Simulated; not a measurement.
**Geometry relaxation, with input and output: Zr16SeO31 (part 1 of 4)**

System: Zr16SeO31 (defect cell, 48 atoms in the cell).
Method: DFT PBE, scalar-relativistic, plane waves, PAW, spin-polarised.

The structure derives from a Materials Project entry. Figures and captions count atoms from 1; the log counts them from 0 in places.

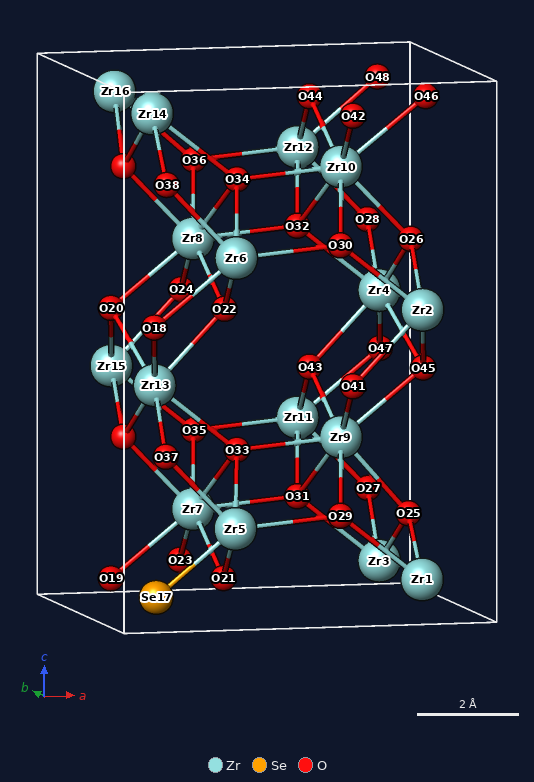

*The starting structure (ball-and-stick view of the cell of the calculation, seen slightly off an axis; atoms are numbered from 1 in the order of the input). An atom can appear more than once, as a periodic image.*

Near neighbours in the periodic cell (some may lie outside the picture): Zr has 6 O at 1.95 to 2.27 Å and 1 Se at 2.11 to 2.26 Å; Zr has 7 O at 2.05 to 2.28 Å; Se has 4 Zr at 2.11 to 2.26 Å; O has 4 Zr at 2.06 to 2.28 Å; O has 3 Zr at 1.95 to 2.19 Å.

Summary:

```csv
quantity,value
outcome,converged
electrons treated,394
free energy,−90079.9083 eV
Fermi energy,12.910 eV
net moment of the cell,0.00 μB
integrated absolute moment,0.00 μB
final volume,573.64 Å³
largest force (length of the vector) at the end,0.047 eV/Å
hardware,"4 threads of Arm Neoverse V2, 24 GiB of memory available, shared host"
wall time,2.7 min (CPU time 11 min)
peak memory,3.1 GiB
```

Notes:

Warnings of the run: starting moments were lost or changed. The k-point mesh may be coarse for a cell of this size, so the results may not be converged.

The input:
```yaml
crystal:
  lattice:
    - [7.666092, 0.0, 0.0]
    - [0.0, 6.895578, 0.0]
    - [0.0, 0.0, 10.851681]
  atoms:
    - { symbol: Zr, position: [0.8302351647, 0.129870294, 0.0732654123], spin: 0.5 }
    - { symbol: Zr, position: [0.830432, 0.125, 0.571977] }
    - { symbol: Zr, position: [0.830432, 0.625, 0.071977] }
    - { symbol: Zr, position: [0.830432, 0.625, 0.571977] }
    - { symbol: Zr, position: [0.3283990678, 0.1268551939, 0.1774503074], spin: 0.5 }
    - { symbol: Zr, position: [0.330432, 0.125, 0.678023] }
    - { symbol: Zr, position: [0.330432, 0.625, 0.178023] }
    - { symbol: Zr, position: [0.330432, 0.625, 0.678023] }
    - { symbol: Zr, position: [0.669568, 0.375, 0.321977] }
    - { symbol: Zr, position: [0.669568, 0.375, 0.821977] }
    - { symbol: Zr, position: [0.669568, 0.875, 0.321977] }
    - { symbol: Zr, position: [0.669568, 0.875, 0.821977] }
    - { symbol: Zr, position: [0.169568, 0.375, 0.428023] }
    - { symbol: Zr, position: [0.1629494932, 0.3765650129, 0.9304899527], spin: 0.5 }
    - { symbol: Zr, position: [0.169568, 0.875, 0.428023] }
    - { symbol: Zr, position: [0.1788571396, 0.8790892346, 0.9345922454], spin: 0.5 }
    - { symbol: Se, position: [0.1144729866, 0.1210944698, 0.0556816778], spin: 0.5 }
    - { symbol: O, position: [0.10998, 0.125, 0.554223] }
    - { symbol: O, position: [0.10998, 0.625, 0.054223] }
    - { symbol: O, position: [0.10998, 0.625, 0.554223] }
    - { symbol: O, position: [0.3529560734, 0.3707180091, 0.0683073142] }
    - { symbol: O, position: [0.356636, 0.375, 0.565475] }
    - { symbol: O, position: [0.354172178, 0.880403737, 0.0650619124] }
    - { symbol: O, position: [0.356636, 0.875, 0.565475] }
    - { symbol: O, position: [0.8513011598, 0.37872565, 0.1771379741] }
    - { symbol: O, position: [0.856636, 0.375, 0.684525] }
    - { symbol: O, position: [0.8571238353, 0.8729683223, 0.1878593791] }
    - { symbol: O, position: [0.856636, 0.875, 0.684525] }
    - { symbol: O, position: [0.60998, 0.125, 0.195777] }
    - { symbol: O, position: [0.60998, 0.125, 0.695777] }
    - { symbol: O, position: [0.60998, 0.625, 0.195777] }
    - { symbol: O, position: [0.60998, 0.625, 0.695777] }
    - { symbol: O, position: [0.39002, 0.375, 0.304223] }
    - { symbol: O, position: [0.39002, 0.375, 0.804223] }
    - { symbol: O, position: [0.39002, 0.875, 0.304223] }
    - { symbol: O, position: [0.39002, 0.875, 0.804223] }
    - { symbol: O, position: [0.1399947484, 0.1207259098, 0.3150525568] }
    - { symbol: O, position: [0.1451875438, 0.1326167156, 0.816554967] }
    - { symbol: O, position: [0.143364, 0.625, 0.315475] }
    - { symbol: O, position: [0.143364, 0.625, 0.815475] }
    - { symbol: O, position: [0.643364, 0.125, 0.434525] }
    - { symbol: O, position: [0.643364, 0.125, 0.934525] }
    - { symbol: O, position: [0.643364, 0.625, 0.434525] }
    - { symbol: O, position: [0.643364, 0.625, 0.934525] }
    - { symbol: O, position: [0.89002, 0.375, 0.445777] }
    - { symbol: O, position: [0.8951772795, 0.3688522247, 0.9479525805] }
    - { symbol: O, position: [0.89002, 0.875, 0.445777] }
    - { symbol: O, position: [0.8832027015, 0.8736005485, 0.947719089] }
magnetization:
  spin_polarized: true
basis:
  ecutwfc: 420
  fft_grid_basis: typed
kpoints:
  mp_grid: { grid: [2, 2, 1] }
hamiltonian:
  xc: pbe
  pseudopotentials: { kind: paw }
scf:
  occupations: { method: gaussian, width: 0.05 }
output:
  forces: true
  stress: false
  eigenvalues: false
  bader: false
  write_density: false
  volumetric_format: npy
  populations: true
relax:
  adjacent_minimum: "off"
  max_steps: 30
  f_tol: 0.05
```

Launch command:
```bash
dft run input.yaml --threads 4 --pin off --max-ram 10240MiB --backend cpu --events-out ev --progress --plain --runs-dir out
```

The program's output:
```
settings of this run that can trade accuracy for cost: output.eigenvalues: false. Do not mix this run's numbers with those of runs without the same settings; the input reference describes each key
Engine: dft, aarch64-unknown-linux-gnu
Pseudopotentials: kind: paw
Pseudopotential: Zr, paw, valence charge 12, recommended cutoff 420 eV (normal), Zr.paw
Pseudopotential: Se, paw, valence charge 16, recommended cutoff 420 eV (normal), Se.paw
Pseudopotential: O, paw, valence charge 6, recommended cutoff 420 eV (normal), O.paw
Functional definition: PBE
  parameter kappa = 0.804
  parameter beta = 0.06672455060314922
  exchange = pbe_x(kappa = kappa, mu = beta*pi^2/3)
  correlation = pbe_c(beta = beta)
Crystal: 48 atoms, lattice volume = 573.643 Å³
Basis set: ecut = 420 eV, 11187 PW (Γ), exchange–correlation on 108×96×150 points (8 copies of the dense FFT grid, shifted against one another)
Bands: 247, of which v1, the nominal top of the filled ones, is band 197 counted from 1 (196 counted from 0)
Symmetry: 1 space group operations
Space group: P1 (ITA 1), of the structure as read, at distance tolerance 8.3e-5 Å
Magnetic group: BNS 1.1 (UNI 1), of the structure as read, at distance tolerance 8.3e-5 Å
k-points: 4
Non-local potential: Zr, projectors of the file, l = 0: 3, l = 1: 2, l = 2: 2, l = 3: 2
Non-local potential: Se, projectors of the file, l = 0: 2, l = 1: 2, l = 2: 3, l = 3: 1
Non-local potential: O, projectors of the file, l = 0: 2, l = 1: 2, l = 2: 1
PAW form: soft (Blöchl's): semilocal exchange-correlation on the pseudo side does not see the compensation charge
PAW one-centre angular grid: Zr, 590 points (default); XC on 64 Gauss nodes
PAW one-centre angular grid: Se, 590 points (default); XC on 64 Gauss nodes
PAW one-centre angular grid: O, 110 points (default); XC on 64 Gauss nodes
Initial density: superposition of atomic densities (chi_scale 0.1, normalization cell, long waves kept (reshape's long-wave potential 0.23 eV rms))
Starting moments: Σ|m| = 2.5 μB on 5 of 48 sites
Initial wavefunctions: pseudopotential atomic-orbital guess
Functional: x = pbe(κ = 0.804, μ = 0.2195149727645171), c = pbe(β = 0.06672455060314922)
SCF iter   1: F=—  HF=-90071.419765 eV  |F-HF|=—  |Δ(HF+E_count)|=         —  Δρ=3.01e-2 (↑2.73e-2 ↓3.01e-2)  dr2=2.08e1  dr2_m=1.63e-1  M=0.000 μB ∫|m|=0.677 μB  β_m=0.30  ethr=3.10e-3  ⟨swp⟩=5.8  Hψ=6649  notcnv=0  defer=131
Mixer restart at iter 1: flushing history
preconditioner: auto → Resta (q_TF=auto, 2.563 Å⁻¹)  ε∞=4.0  [insulator: Δε(μ)=2.173 eV  Ē_g=16.815 eV  σ=0.050 eV  W_gap=1.00  n_scr=166 (ndim 8)  ℏωp=29.1 eV  f_vac=0.000  D(μ)=0.00/eV (n_scr^D=0)  ε∞_Penn≈4.0]
spin=Collinear: Resta preconditioning applied to the charge; magnetization (m = ρ↑ − ρ↓) channel mixes plain (no charge-response kernel on spin).
SCF iter   2: F=—  HF=-90071.869637 eV  |F-HF|=—  |Δ(HF+E_count)|=   4.50e-1  Δρ=2.16e-2 (↑1.97e-2 ↓2.16e-2)  dr2=1.04e1  dr2_m=8.50e-2  M=0.000 μB ∫|m|=0.531 μB  β_m=0.60  ethr=3.10e-3  ⟨swp⟩=2.0  Hψ=2316  notcnv=0  defer=362
SCF iter   3: F=—  HF=-90073.965430 eV  |F-HF|=—  |Δ(HF+E_count)|=    2.10e0  Δρ=7.34e-3 (↑7.34e-3 ↓7.12e-3)  dr2=1.59e0  dr2_m=3.65e-3  M=0.000 μB ∫|m|=0.167 μB  β_m=0.58  ethr=2.65e-3  ⟨swp⟩=2.1  Hψ=2792  notcnv=0  defer=364
SCF iter   4: F=—  HF=-90073.839110 eV  |F-HF|=—  |Δ(HF+E_count)|=   1.26e-1  Δρ=2.32e-3 (↑2.32e-3 ↓2.29e-3)  dr2=1.21e-1  dr2_m=9.59e-4  M=0.000 μB ∫|m|=0.048 μB  β_m=0.79  ethr=4.02e-4  ⟨swp⟩=2.8  Hψ=3128  notcnv=0  defer=350
SCF iter   5: F=—  HF=-90073.940364 eV  |F-HF|=—  |Δ(HF+E_count)|=         —  Δρ=1.36e-3 (↑1.33e-3 ↓1.36e-3)  dr2=3.48e-2  dr2_m=3.24e-5  M=0.000 μB ∫|m|=0.008 μB  β_m=0.79  ethr=3.07e-5  ⟨swp⟩=2.0  Hψ=3434  notcnv=0  defer=350
SCF iter   6: F=—  HF=-90073.948301 eV  |F-HF|=—  |Δ(HF+E_count)|=   7.94e-3  Δρ=1.10e-3 (↑1.10e-3 ↓1.10e-3)  dr2=2.34e-2  dr2_m=1.95e-6  M=0.000 μB ∫|m|=0.003 μB  β_m=0.63  ethr=8.84e-6  ⟨swp⟩=2.0  Hψ=3436  notcnv=0  defer=350
SCF iter   7: F=—  HF=-90073.944414 eV  |F-HF|=—  |Δ(HF+E_count)|=   3.89e-3  Δρ=3.36e-4 (↑3.36e-4 ↓3.34e-4)  dr2=2.26e-3  dr2_m=5.84e-7  M=0.000 μB ∫|m|=0.001 μB  β_m=0.81  ethr=5.94e-6  ⟨swp⟩=2.0  Hψ=2454  notcnv=0  defer=350
SCF iter   8: F=—  HF=-90073.945008 eV  |F-HF|=—  |Δ(HF+E_count)|=   5.93e-4  Δρ=1.08e-4 (↑1.08e-4 ↓1.08e-4)  dr2=2.45e-4  dr2_m=6.03e-8  M=0.000 μB ∫|m|=0.001 μB  β_m=0.68  ethr=5.73e-7  ⟨swp⟩=2.0  Hψ=3424  notcnv=0  defer=350
SCF iter   9: F=—  HF=-90073.945057 eV  |F-HF|=—  |Δ(HF+E_count)|=   4.98e-5  Δρ=2.15e-5 (↑1.95e-5 ↓2.15e-5)  dr2=8.22e-6  dr2_m=5.23e-8  M=0.000 μB ∫|m|=0.000 μB  β_m=0.74  ethr=6.22e-8  ⟨swp⟩=2.0  Hψ=3424  notcnv=0  defer=350
SCF iter  10: F=-90073.945073 eV  HF=-90073.945073 eV  |F-HF|=2.41e-8  |Δ(HF+E_count)|=   1.58e-5  Δρ=1.12e-5 (↑1.12e-5 ↓1.04e-5)  dr2=2.23e-6  dr2_m=1.09e-8  M=0.000 μB ∫|m|=0.000 μB  ethr=2.09e-9  ⟨swp⟩=2.0  Hψ=5486  notcnv=0
WARN: the starting moments were not kept: the SCF closed with an absolute magnetisation of 2.0e-4 μB, where they sum to 2.5 μB in size (5 sites). That is at most 0.1 of that sum. Measured as dr2_m measures the in/out step, that magnetisation stands 1.5e-9 eV from none, at or under the dr2_threshold of 6.3e-5 eV: it is no larger than a step whose dr2_m would equal this threshold. The system may hold no moment; this SCF shows only that its start led to no more than that. To try another start: raise the starting moments (crystal.atoms[].spin, magnetization.per_species, magnetization.initial_magnetization, or on a non-collinear deck that types none of these the spinor_matrix: blocks that start its atoms; where the total moment is fixed, keep their sum and leave initial_magnetization as it is; typed ones take the place of any that the run laid by itself, positive ones on a crystal's lanthanoids without a Hubbard term where scf.initial_density.shell_occupations: [] is typed) or, if the notice of its spin-set hold's release reads "site moments contracting" or "site moments show no strong build", lengthen the hold (scf.mixing.spin_hold: { on: { confirm: 4 } }). Each may lead to a state that holds a moment. A second SCF, from the converged charge density, with the starting moments and any scf.initial_density.shell_occupations laid on it anew, would have followed, and was not run: the deck does not ask for one (magnetization.retry_lost_moments is false, the default). To let it run, set magnetization.retry_lost_moments: true and run the deck again, where that key's refused combinations let it; where memory then withholds it, that run's warning says so.
SCF 1 converged in 10 iterations: F = -90073.945073 eV  dr2 = 2.23e-6
  greatest PAW one-centre occupation: 1.000 electrons in one spin orbital (limit 2), on the Se atom at site 16 (counted from 0), in its partial waves of l = 2
relax step   1: F+E_penalty+E_count = -90073.94507326 eV  Δ(F+E_penalty+E_count) = +0.000e0 eV  max|allowed force component| = 9.590e0 eV/Å  Δτ_max = 0.0000 Å  (10 SCF iters, dr2 threshold 6.25e-5 eV, accepted)
Initial density: handed on by an earlier stage of this run
Starting moments: Σ|m| = 2.5 μB on 5 of 48 sites; this step starts from the density that it was given
Initial wavefunctions: those handed on with the density
iter 1 solved again at ethr=1.91e-4 eV; its pass at ethr=3.10e-3 eV (dr2=7.51e-1 eV) is discarded
SCF iter   1: F=—  HF=-90078.081374 eV  |F-HF|=—  |Δ(HF+E_count)|=         —  Δρ=7.33e-3 (↑6.52e-3 ↓7.33e-3)  dr2=7.52e-1  dr2_m=3.49e-2  M=0.000 μB ∫|m|=0.073 μB  β_m=0.30  ethr=1.91e-4  ⟨swp⟩=1.0  Hψ=7882  notcnv=0  defer=326
preconditioner: auto → Resta (q_TF=auto, 2.563 Å⁻¹)  ε∞=4.0  [insulator: Δε(μ)=3.125 eV  Ē_g=16.748 eV  σ=0.050 eV  W_gap=1.00  n_scr=166 (ndim 8)  ℏωp=29.1 eV  f_vac=0.035  D(μ)=0.00/eV (n_scr^D=0)  ε∞_Penn≈4.0]
spin=Collinear: Resta preconditioning applied to the charge; magnetization (m = ρ↑ − ρ↓) channel mixes plain (no charge-response kernel on spin).
SCF iter   2: F=—  HF=-90078.180180 eV  |F-HF|=—  |Δ(HF+E_count)|=   9.88e-2  Δρ=4.65e-3 (↑4.10e-3 ↓4.65e-3)  dr2=2.45e-1  dr2_m=1.82e-2  M=0.000 μB ∫|m|=0.055 μB  β_m=0.48  ethr=1.91e-4  ⟨swp⟩=2.0  Hψ=2880  notcnv=0  defer=334
SCF iter   3: F=—  HF=-90078.308262 eV  |F-HF|=—  |Δ(HF+E_count)|=   1.28e-1  Δρ=1.52e-3 (↑1.41e-3 ↓1.52e-3)  dr2=2.47e-2  dr2_m=2.17e-3  M=0.000 μB ∫|m|=0.022 μB  β_m=0.53  ethr=6.23e-5  ⟨swp⟩=2.0  Hψ=3002  notcnv=0  defer=334
SCF iter   4: F=—  HF=-90078.320263 eV  |F-HF|=—  |Δ(HF+E_count)|=   1.20e-2  Δρ=3.17e-4 (↑3.17e-4 ↓3.05e-4)  dr2=1.89e-3  dr2_m=6.17e-5  M=0.000 μB ∫|m|=0.006 μB  β_m=0.63  ethr=6.27e-6  ⟨swp⟩=2.1  Hψ=3587  notcnv=0  defer=328
SCF iter   5: F=—  HF=-90078.320733 eV  |F-HF|=—  |Δ(HF+E_count)|=   4.70e-4  Δρ=1.38e-4 (↑1.38e-4 ↓1.35e-4)  dr2=4.11e-4  dr2_m=1.40e-6  M=0.000 μB ∫|m|=0.001 μB  β_m=0.64  ethr=4.80e-7  ⟨swp⟩=2.0  Hψ=3091  notcnv=0  defer=328
SCF iter   6: F=—  HF=-90078.320858 eV  |F-HF|=—  |Δ(HF+E_count)|=   1.26e-4  Δρ=5.29e-5 (↑5.29e-5 ↓4.96e-5)  dr2=6.27e-5  dr2_m=4.64e-7  M=0.000 μB ∫|m|=0.000 μB  β_m=0.71  ethr=1.04e-7  ⟨swp⟩=2.0  Hψ=3424  notcnv=0  defer=328
SCF iter   7: F=-90078.320881 eV  HF=-90078.320882 eV  |F-HF|=4.88e-7  |Δ(HF+E_count)|=   2.34e-5  Δρ=2.12e-5 (↑2.12e-5 ↓2.08e-5)  dr2=1.11e-5  dr2_m=6.32e-8  M=0.000 μB ∫|m|=0.000 μB  ethr=1.59e-8  ⟨swp⟩=3.0  Hψ=5032  notcnv=0
the starting moments were not kept: the SCF closed with an absolute magnetisation of 1.4e-4 μB, where they sum to 2.5 μB in size (5 sites). That is at most 0.1 of that sum. Measured as dr2_m measures the in/out step, that magnetisation stands 1.3e-9 eV from none, at or under the dr2_threshold of 1.0e-4 eV: it is no larger than a step whose dr2_m would equal this threshold.
SCF 2 converged in 7 iterations: F = -90078.320881 eV  dr2 = 1.11e-5
relax step   2: F+E_penalty+E_count = -90078.32088114 eV  Δ(F+E_penalty+E_count) = -4.376e0 eV  max|allowed force component| = 2.798e0 eV/Å  Δτ_max = 0.1949 Å  (7 SCF iters, dr2 threshold 1.00e-4 eV, accepted)
iter 1 solved again at ethr=1.35e-4 eV; its pass at ethr=3.10e-3 eV (dr2=5.33e-1 eV) is discarded
```
